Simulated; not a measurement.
# TlPd3: band-structure calculation (part 1 of 2)

The run: band-structure calculation of TlPd3 (4 atoms in the cell). Method and program: DFT, LDA, PAW with the program's default frozen-core files, scalar-relativistic, no spin polarisation.

The structure derives from a Materials Project entry. It belongs to a series of runs on one base structure; here: PAW files in place of LAPW. Figures and captions count atoms from 1; the log counts them from 0 in places.

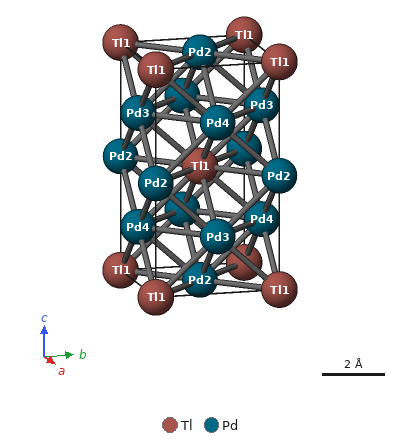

Figure 1. The input geometry (ball-and-stick view of the cell 2 times as large as that of the calculation, set on its symmetry axes, seen slightly off an axis; atoms are numbered from 1 in the order of the input). Near neighbours in the crystal (not all of them lie inside the picture): Tl has 12 Pd at 2.82 to 2.96 Å; Pd has 8 Pd at 2.82 to 2.96 Å and 4 Tl at 2.82 to 2.96 Å.

### Key numbers

```json
{"quantity": "outcome", "value": "converged"}
{"quantity": "space group (tolerance 0.01 Å)", "value": "I4/mmm (139)"}
{"quantity": "electrons treated", "value": "67"}
{"quantity": "free energy", "value": "−31681.1850 eV"}
{"quantity": "Fermi energy", "value": "17.463 eV"}
{"quantity": "pressure", "value": "−9.29 GPa"}
{"quantity": "field gradient V_zz (10²¹ V/m²)", "value": "Tl −2.84, Pd −3.39, Pd 2.92, Pd 2.92"}
{"quantity": "electronic character", "value": "metal"}
{"quantity": "largest force (length of the vector)", "value": "under 0.001 eV/Å"}
{"quantity": "hardware", "value": "1 thread of Arm Neoverse V1, 24 GiB of memory available, shared host"}
{"quantity": "wall time", "value": "63 s"}
{"quantity": "peak memory", "value": "0.58 GiB"}
```

Warnings of the run: the field gradients leave out spin–orbit coupling. Spin–orbit coupling is left out, which matters for Tl. The cell is under a tension of 9.3 GPa at this level, so it is not at its volume of zero pressure.

### Input file
```yaml
crystal:
  lattice:
    - [-2.0903608308, 2.0903608308, 3.7961551193]
    - [2.0903608308, -2.0903608308, 3.7961551193]
    - [2.0903608308, 2.0903608308, -3.7961551193]
  atoms:
    - { symbol: Tl, position: [0.0, 0.0, 0.0] }
    - { symbol: Pd, position: [0.5, 0.5, 0.0] }
    - { symbol: Pd, position: [0.75, 0.25, 0.5] }
    - { symbol: Pd, position: [0.25, 0.75, 0.5] }
kpoints:
  mp_grid: { grid: [12, 12, 12] }
  band_path:
    path:
      - [0.0, 0.0, 0.0]
      - [0.0, 0.0, 0.5]
      - [0.25, 0.25, 0.25]
      - [0.0, 0.5, 0.0]
      - [0.0, 0.0, 0.0]
      - [0.5, 0.5, -0.5]
      - [0.3258044369, 0.6741955631, -0.3258044369]
      - [-0.3258044369, 0.3258044369, 0.3258044369]
      - [0.0, 0.0, 0.0]
    npoints: 14
scf:
  occupations: { method: fermi_dirac, width: 0.03 }
hamiltonian:
  xc: lda
  pseudopotentials: { kind: paw }
output:
  forces: true
  stress: true
  eigenvalues: true
  efg: { contact_densities: true }
  populations: true
  bader: true
  dos: { projected: true, de: 0.2, e_range: [-14, 8] }
  write_density: true
  write_potential: true
  elf: true
  volumetric_format: npy
```

Launch command:
```bash
dft run input.yaml --threads 1 --pin off --max-ram 4096MiB --backend cpu --events-out ev --progress --plain --runs-dir out
```

### Output
```
Pd, Tl: output.efg is read without spin–orbit coupling, which moves field gradients at and beside such atoms by some per cent and up to a factor of two; PAW files take it under magnetization.noncollinear and magnetization.spin_orbit
Engine: dft, aarch64-unknown-linux-gnu
Pseudopotentials: kind: paw
Pseudopotential: Tl, paw, valence charge 13, recommended cutoff 420 eV (normal), Tl.paw
Pseudopotential: Pd, paw, valence charge 18, recommended cutoff 420 eV (normal), Pd.paw
Functional definition: SPW92
  exchange = slater_x
  correlation = pw_c
Crystal: 4 atoms, lattice volume = 66.351 Å³
Basis set: ecut = 420 eV, 1273 PW (Γ)
Bands: 41, of which v1, the nominal top of the filled ones, is band 34 counted from 1 (33 counted from 0)
Symmetry: 16 space group operations
Space group: I4/mmm (ITA 139), of the structure as read, at distance tolerance 4.0e-5 Å
k-points: 163 of 1728
Non-local potential: Tl, projectors of the file, l = 0: 2, l = 1: 2, l = 2: 2, l = 3: 1
Non-local potential: Pd, projectors of the file, l = 0: 2, l = 1: 2, l = 2: 2, l = 3: 1
PAW form: soft (Blöchl's): semilocal exchange-correlation on the pseudo side does not see the compensation charge
PAW frozen core: Tl, regenerated for the run's functional, and the local potential with it (the file was generated under x = pbe(κ = 0.804, μ = 0.2195149727645171), c = pbe(β = 0.06672455060314922))
PAW frozen core: Pd, regenerated for the run's functional, and the local potential with it (the file was generated under x = pbe(κ = 0.804, μ = 0.2195149727645171), c = pbe(β = 0.06672455060314922))
PAW one-centre angular grid: Tl, 590 points (default); XC on 64 Gauss nodes
PAW one-centre angular grid: Pd, 590 points (default); XC on 64 Gauss nodes
Initial density: superposition of atomic densities (neutral atoms: chi_scale 0, normalization atom), corrected by the library's trained network
Initial wavefunctions: pseudopotential atomic-orbital guess
Functional: x = slater, c = lda
SCF iter   1: F=—  HF=-31681.214934 eV  |F-HF|=—  |Δ(HF+E_count)|=         —  Δρ=1.40e-2  dr2=1.24e-1  ethr=1.77e-3  ⟨swp⟩=6.1  Hψ=25830  notcnv=0  defer=5
preconditioner: auto → Kerker (q_TF=auto, 2.733 Å⁻¹)  [metal: Δε(μ)=0.038 eV  Ē_g=10.609 eV  σ=0.030 eV  W_gap=0.30  n_scr=22 (ndim 8)  ℏωp=29.9 eV  f_vac=0.000  D(μ)=1.28/eV (n_scr^D=10)]
SCF iter   2: F=—  HF=-31681.190689 eV  |F-HF|=—  |Δ(HF+E_count)|=   2.42e-2  Δρ=5.87e-3  dr2=2.18e-2  ethr=1.86e-4  ⟨swp⟩=2.1  Hψ=9018  notcnv=0  defer=332
SCF iter   3: F=—  HF=-31681.185190 eV  |F-HF|=—  |Δ(HF+E_count)|=   5.50e-3  Δρ=9.62e-4  dr2=6.13e-4  ethr=3.25e-5  ⟨swp⟩=2.0  Hψ=9509  notcnv=0  defer=332
SCF iter   4: F=—  HF=-31681.185021 eV  |F-HF|=—  |Δ(HF+E_count)|=   1.68e-4  Δρ=1.79e-4  dr2=3.60e-5  ethr=9.16e-7  ⟨swp⟩=2.7  Hψ=10290  notcnv=0  defer=332
SCF iter   5: F=—  HF=-31681.185013 eV  |F-HF|=—  |Δ(HF+E_count)|=   8.91e-6  Δρ=4.25e-5  dr2=2.31e-6  ethr=5.38e-8  ⟨swp⟩=2.1  Hψ=8044  notcnv=0  defer=332
SCF iter   6: F=-31681.185012 eV  HF=-31681.185012 eV  |F-HF|=3.80e-8  |Δ(HF+E_count)|=   7.15e-7  Δρ=1.18e-5  dr2=8.18e-8  ethr=1.49e-10  ⟨swp⟩=10.5  Hψ=46133  notcnv=0
SCF 1 converged in 6 iterations: F = -31681.185012 eV  dr2 = 8.18e-8
  greatest PAW one-centre occupation: 0.998 electrons in one spin orbital (limit 2), on the Pd atom at site 1 (counted from 0), in its partial waves of l = 0
NSCF: frozen V_eff on 113 k-points
SCF converged after 6 iterations
Free energy (F): -31681.185012 eV
Harris-Foulkes:  -31681.185012 eV  (|F-HF|=3.80e-8)
Internal energy: -31681.181311 eV  (E = F + TS)
E sigma→0 (E₀):  -31681.183161 eV
Entropy (-TS):   -0.003701 eV (-0.925 meV/atom)
Fermi energy:    17.462708 eV
--- Per-component energies (eV) ---
  E_band       = -423.537707
  E_kinetic    = 1881.160625
  E_local      = -6471.113245  (includes V_loc(G=0)·N_el)
  E_nonlocal   = 992.731719
  E_hartree    = 2615.487975
  E_xc         = -730.171300
  E_vxc        = -775.239175  (∫ρ·V_xc dr)
  E_paw        = -20744.010431  (= ΣΔE_a)
  E_vpaw       = -1282.052300  (= ΣTr[D̂ρ^β])
  E_aug_tail   = 0.000606  (compensation charges beyond the density's cutoff)
  E_ewald      = -9227.167899
  E_core_change = 1.900640  (= ΣΔE_core)
  E_smearing   = -0.003701  (= −TS)
  E_closure    = -0.000000  (closes the sum)
  Σ components = -31681.185012   (vs F -31681.185012, Δ=0.00e0)
--- Forces (eV/Å), atoms counted from 1 ---
  atom   1  Tl    -0.00000000     0.00000000     0.00000000
  atom   2  Pd     0.00000000     0.00000000    -0.00000000
  atom   3  Pd     0.00000000    -0.00000000     0.00000000
  atom   4  Pd     0.00000000     0.00000000     0.00000000
  max |Σ_I F_I| component: 2.60e-18 eV/Å
--- Stress (GPa, compression-positive) ---
       -9.239175      -0.000000       0.000000
       -0.000000      -9.239175       0.000000
        0.000000       0.000000      -9.403970
  P = ⅓ Tr σ = -9.2941 GPa (-92.941 kbar)
--- PAW observables at the nuclei: V_zz in 10²¹ V/m², potentials from the cell's mean, atoms counted from 1 ---
  atom   1  Tl V_zz =    -2.838441   η = 0.0000   by run symmetry: allowed
            electrostatic potential = -17141.381562 V   contact ρ = 15224751.007104 e/Å³
  atom   2  Pd V_zz =    -3.388694   η = 0.0000   by run symmetry: allowed
            electrostatic potential = -7255.654887 V   contact ρ = 862082.892817 e/Å³
  atom   3  Pd V_zz =    +2.918663   η = 0.0000   by run symmetry: allowed
            electrostatic potential = -7255.452935 V   contact ρ = 862078.907288 e/Å³
  atom   4  Pd V_zz =    +2.918663   η = 0.0000   by run symmetry: allowed
            electrostatic potential = -7255.452935 V   contact ρ = 862078.907288 e/Å³
--- Band table (eV; the first three rows and the last of 163) ---
  k-point 0: bands = ["-66.2918", "-66.2763", "-66.0894", "-32.1621", "-32.1195", "-32.1175", "-32.1175", "-32.0445", "-32.0445", "-31.9027", "-31.9027", "-31.8222", "6.1879", "6.2191", "6.2316", "6.2316", "6.2346", "8.1530", "13.3490", "13.4835", "13.7505", "13.7749", "13.7749", "14.5506", "14.5506", "14.8926", "16.0758", "16.1090", "16.4686", "16.6175", "16.7102", "16.7102", "17.1893", "19.8893", "20.7693", "23.1110", "23.1110", "24.4378", "24.4378", "25.1564", "25.7651"]
  k-point 1: bands = ["-66.2913", "-66.2767", "-66.0895", "-32.1609", "-32.1233", "-32.1188", "-32.1108", "-32.0494", "-32.0420", "-31.9049", "-31.9016", "-31.8222", "6.2023", "6.2245", "6.2306", "6.2342", "6.2442", "8.2797", "13.4272", "13.4549", "13.5630", "13.8469", "13.9230", "14.5252", "14.5566", "14.8910", "16.0524", "16.1050", "16.3996", "16.4530", "16.5197", "16.5795", "17.1425", "20.3690", "20.4443", "22.4784", "23.4887", "23.6522", "23.8729", "26.1373", "26.2593"]
  k-point 2: bands = ["-66.2897", "-66.2780", "-66.0898", "-32.1578", "-32.1325", "-32.1219", "-32.0924", "-32.0635", "-32.0360", "-31.9100", "-31.8986", "-31.8224", "6.2047", "6.2402", "6.2409", "6.2435", "6.2771", "8.6460", "13.0284", "13.6447", "13.6889", "14.0542", "14.0987", "14.4411", "14.5948", "14.9026", "15.7957", "15.9109", "16.1111", "16.2688", "16.2997", "16.4044", "17.0623", "20.0308", "21.2741", "21.3935", "22.1452", "23.0262", "24.4108", "25.4527", "27.2438"]
  k-point 162: bands = ["-66.2900", "-66.2764", "-66.0912", "-32.1405", "-32.1405", "-32.1388", "-32.1149", "-32.0251", "-32.0251", "-31.8988", "-31.8988", "-31.8518", "6.0776", "6.1898", "6.1898", "6.2154", "6.2822", "9.6909", "12.2549", "13.5430", "13.8591", "13.8591", "13.8943", "13.9491", "15.4950", "15.4950", "15.6985", "15.7051", "16.4003", "16.4929", "16.9873", "17.1712", "17.1712", "17.1841", "18.1686", "18.1686", "22.6381", "24.7852", "27.8486", "28.3467", "28.3467"]
--- Löwdin populations: 4 sites ---
  site symbol       q [e]
     0     Tl     14.4255
     1     Pd     17.3898
     2     Pd     17.3946
     3     Pd     17.3946
  spilling = 0.005905 (of n_electrons = 67.000000)
--- Bader charges: 4 sites ---
  site symbol  charge [e]  shift [e]
     0     Tl      0.4227     0.0000
     1     Pd     -0.1433     0.0000
     2     Pd     -0.1397     0.0000
     3     Pd     -0.1397     0.0000
  estimated error of the sums over rays = 3.6e-4 e
```

### File bader_charges.tsv
```
# site	symbol	x_ang	y_ang	z_ang	partial_charge_e	electrons	volume_ang3	relative_density_drop	shared_charge_e	partial_wave_shift_e
# quadrature_error_electrons = 3.6e-4
0	Tl	0.0000	0.0000	0.0000	0.42267	80.57733	17.35	-	0.42267	0.00000
1	Pd	0.0000	0.0000	3.7962	-0.14333	46.14333	16.37	-	-0.14333	0.00000
2	Pd	0.0000	2.0904	1.8981	-0.13967	46.13967	16.32	-	-0.13967	0.00000
3	Pd	2.0904	0.0000	1.8981	-0.13967	46.13967	16.32	-	-0.13967	0.00000
```

### File dos.tsv
```
# E-E_F[eV]	g_bin_mean(E)[states/eV]	N(E)
# format = dft-dos/2
# fermi_ev = 17.462708
# fermi_mp_grid = 12 12 12
# fermi_mp_shift = 0 0 0
# tetrahedron_fermi_ev = 17.483199
# g_bin_mean(E): the states in a bin one row spacing wide, centred on E, divided by that spacing. States that the method places at a single energy (under output.dos.method: tetrahedron, those of a tetrahedron whose four corners have one energy) are counted whole in the row whose bin holds that energy (on the edge of two bins, in the lower row). The sum of g_bin_mean over a run of rows, times the row spacing, is the number of states from half a spacing under the first of them to half a spacing over the last (a plain sum, not the trapezoid rule).
-14.000000	0.000000e0	2.400000e1
-13.800000	0.000000e0	2.400000e1
-13.600000	0.000000e0	2.400000e1
-13.400000	0.000000e0	2.400000e1
-13.200000	0.000000e0	2.400000e1
-13.000000	0.000000e0	2.400000e1
-12.800000	0.000000e0	2.400000e1
-12.600000	0.000000e0	2.400000e1
-12.400000	0.000000e0	2.400000e1
-12.200000	0.000000e0	2.400000e1
-12.000000	0.000000e0	2.400000e1
-11.800000	0.000000e0	2.400000e1
-11.600000	0.000000e0	2.400000e1
-11.400000	3.119682e0	2.400000e1
-11.200000	4.353815e1	3.051285e1
-11.000000	3.342170e0	3.400000e1
-10.800000	0.000000e0	3.400000e1
-10.600000	0.000000e0	3.400000e1
-10.400000	0.000000e0	3.400000e1
-10.200000	0.000000e0	3.400000e1
-10.000000	0.000000e0	3.400000e1
-9.800000	0.000000e0	3.400000e1
-9.600000	0.000000e0	3.400000e1
-9.400000	3.043937e-5	3.400000e1
-9.200000	1.096708e-1	3.400682e1
-9.000000	2.344000e-1	3.404325e1
-8.800000	3.244172e-1	3.409900e1
-8.600000	4.127488e-1	3.417272e1
-8.400000	5.145805e-1	3.426494e1
-8.200000	6.424808e-1	3.437944e1
-8.000000	8.264601e-1	3.452507e1
-7.800000	1.201500e0	3.471873e1
-7.600000	1.815900e0	3.501152e1
-7.400000	3.541698e0	3.554522e1
-7.200000	3.761133e-1	3.600000e1
-7.000000	0.000000e0	3.600000e1
-6.800000	0.000000e0	3.600000e1
-6.600000	0.000000e0	3.600000e1
-6.400000	0.000000e0	3.600000e1
-6.200000	0.000000e0	3.600000e1
-6.000000	0.000000e0	3.600000e1
-5.800000	0.000000e0	3.600000e1
-5.600000	0.000000e0	3.600000e1
-5.400000	0.000000e0	3.600000e1
```
